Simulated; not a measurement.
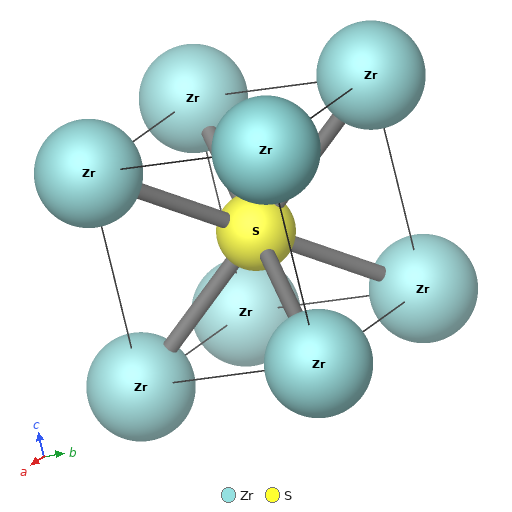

System: ZrS, space group Fm-3m (No. 225). The picture shows the cell.

Structure:
```yaml
crystal:
  lattice:
    - [0.00000, 2.62500, 2.62500]
    - [2.62500, 0.00000, 2.62500]
    - [2.62500, 2.62500, 0.00000]
  atoms:
    - { symbol: Zr, position: [0.00000, 0.00000, 0.00000] }
    - { symbol: S, position: [0.50000, 0.50000, 0.50000] }
```

Calculation: all atoms of one element of a crystal moved along a line, all else fixed, by plane-wave density functional theory with PAW datasets, free energies less that of the undisturbed cell; scalar-relativistic. Level: PBEsol, no spin polarisation.

- wave cutoff: 420 eV
- k mesh: 16×16×16
- occupations: Gaussian
- smearing width: 0.15 eV
- k shift: (0, 0, 0) (mesh steps)
- start: as given
- moved element: Zr
- direction: (1, 0, 0) (Cartesian unit vector)

The points at displacement −0.375, −0.125, 0.25 and 0.5 follow from computed ones by symmetry.

What does the calculation give for the energy change and force along the direction (sum over moved atoms) against displacement? The displacement takes the values −0.5000, −0.3750, −0.2500, −0.1250, 0.0000, 0.0625, 0.1250, 0.1875, 0.2500, 0.3125, 0.3750, 0.4375, 0.5000 Å.

The energy rises on both sides of the starting structure, which is therefore the lowest of these points. The energy change is 1.12 eV/cell at displacement −0.5000 Å and 1.12 eV/cell at 0.5000 Å; the lowest computed point is at displacement 0.0000 Å (0.00 eV/cell), in a single well. The force along the direction (sum over moved atoms) falls from 6.7 eV/Å at displacement −0.5000 Å to −6.7 eV/Å at 0.5000 Å, and changes sign near 0.00 Å. The harmonic force constant k (E = k x²/2 near the start) is 4.35 eV/Å².

| displacement (Å) | energy change (eV/cell) | force along the direction (sum over moved atoms) (eV/Å) |
| --- | --- | --- |
| −0.5000 | 1.12 | 6.7 |
| −0.3750 | 0.49 | 3.6 |
| −0.2500 | 0.17 | 1.7 |
| −0.1250 | 0.04 | 0.6 |
| 0.0000 | 0.00 | 0.0 |
| 0.0625 | 0.01 | −0.3 |
| 0.1250 | 0.04 | −0.6 |
| 0.1875 | 0.09 | −1.1 |
| 0.2500 | 0.17 | −1.7 |
| 0.3125 | 0.30 | −2.5 |
| 0.3750 | 0.49 | −3.6 |
| 0.4375 | 0.76 | −5.0 |
| 0.5000 | 1.12 | −6.7 |

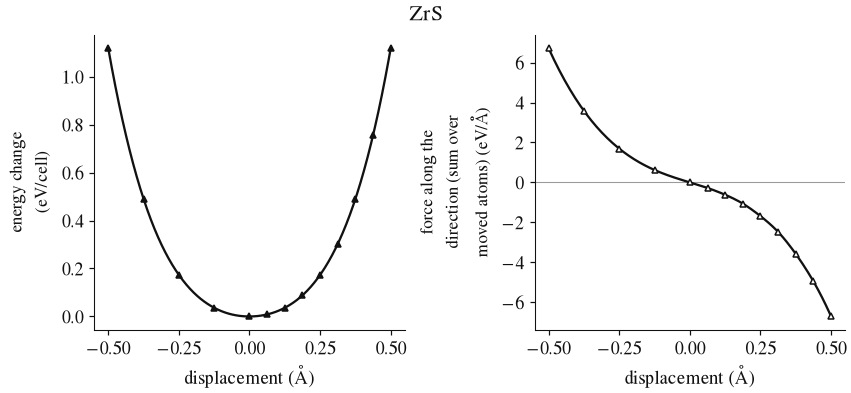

Keep in mind: reference crystal is not relaxed.

Cost: 9 of the runs behind this (PBEsol single point; inputs of 2 atoms) took 6 to 43 s of wall time each (median 33 s), on one thread of Arm Neoverse V1 or Intel Xeon at 2.5 GHz (Skylake/Cascade Lake). Launch command: `dft run input.yaml --threads 1 --pin off --max-ram 2560MiB --backend cpu --events-out ev --progress --plain --runs-dir out`. The hosts were shared with other jobs. The program was a development build.
